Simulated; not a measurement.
Input

```
crystal:
  lattice:
    - [5.7809169031, 0.0, 0.0]
    - [0.0, 6.2218937672, 0.0]
    - [0.0, 0.0, 2.9013782304]
  atoms:
    - { symbol: Ge, position: [0.1649857978, 0.6286584454, 0.0] }
    - { symbol: Ge, position: [0.8350142022, 0.3713415546, 0.0] }
    - { symbol: Ge, position: [0.3350142022, 0.1286584454, 0.5] }
    - { symbol: Ge, position: [0.6649857978, 0.8713415546, 0.5] }
    - { symbol: Pt, position: [0.0, 0.0, 0.0] }
    - { symbol: Pt, position: [0.5, 0.5, 0.5] }
basis:
  ecutwfc: 420
  ecutrho_ratio: 4
kpoints:
  mp_grid: { grid: [6, 4, 10] }
  band_path:
    path:
      - [[0.0, 0.0, 0.0], [0.5, 0.0, 0.0], [0.5, 0.5, 0.0], [0.0, 0.5, 0.0], [0.0, 0.0, 0.0], [0.0, 0.0, 0.5], [0.5, 0.0, 0.5], [0.5, 0.5, 0.5], [0.0, 0.5, 0.5], [0.0, 0.0, 0.5]]
      - [[0.5, 0.0, 0.0], [0.5, 0.0, 0.5]]
      - [[0.0, 0.5, 0.0], [0.0, 0.5, 0.5]]
      - [[0.5, 0.5, 0.0], [0.5, 0.5, 0.5]]
    npoints: 10
hamiltonian:
  xc: pbe
scf:
  occupations: { method: gaussian, width: 0.05 }
output:
  forces: true
  stress: true
  eigenvalues: true
  populations: true
  eigenstates:
    nscf_kmesh: { grid: [6, 6, 12] }
    de_dk: true
    e_range: [-2.5, 2.5]
  write_density: true
  write_potential: true
  elf: true
  volumetric_format: npy
magnetization:
  noncollinear: true
  spin_orbit: true
```

Launched as:

```sh
dft run input.yaml --threads 8 --pin off --max-ram 15360MiB --backend cpu --events-out ev --progress --plain --runs-dir out
```

Below, planes, directions and counts refer to the conventional cell (a = 5.78 Å, b = 6.22 Å, c = 2.90 Å, α = 90.00°, β = 90.00°, γ = 90.00°).

Space group Pnnm; started from the Ge2Pt prototype; computed pressure about 5 GPa in this cell.

Level of theory: DFT PBE, spin-orbit coupling, plane waves, PAW.

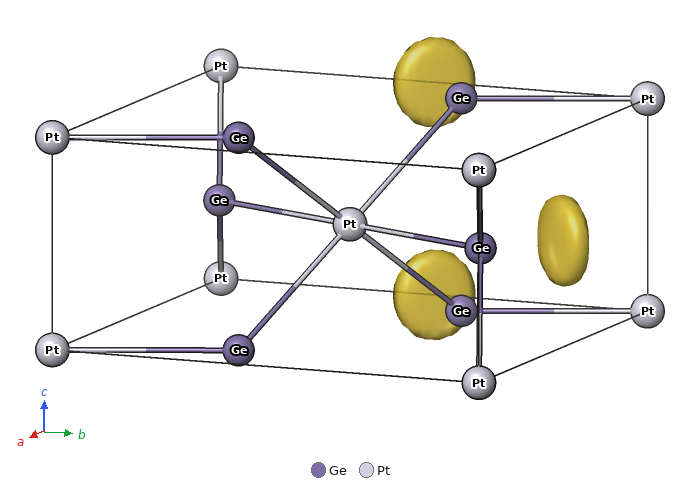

Ge₂Pt. Isosurface of the electron localisation function at 0.65 (yellow), seen slightly off an axis. Core shells and regions of very low density are left out. Sticks mark near contacts.

In a PAW calculation such maps are meaningful between the atoms, not at the nuclei.

Question: What do the ELF domains correspond to?

Answer: The ELF exceeds this value in two regions between bonded Ge–Ge atoms, counted in one cell of 6 atoms. Any copies at cell faces, edges or corners count once. Along the contacts the grid gives the following. Ge–Ge (2.49 Å): the ELF peaks at about 0.75 between the atoms. Ge–Pt (2.50 Å): the ELF is about 0.45 at the midpoint.

Question: Does the calculation make it a metal, or give it a gap?

Answer: It has no gap at the Fermi level at this level of theory.

Run time: the PBE single point with spin-orbit coupling behind this (6 atoms in its input) took 2.2 min on 8 threads of Arm Neoverse V2, with a peak memory of 2.9 GiB. The host was shared, and the program was a development build.
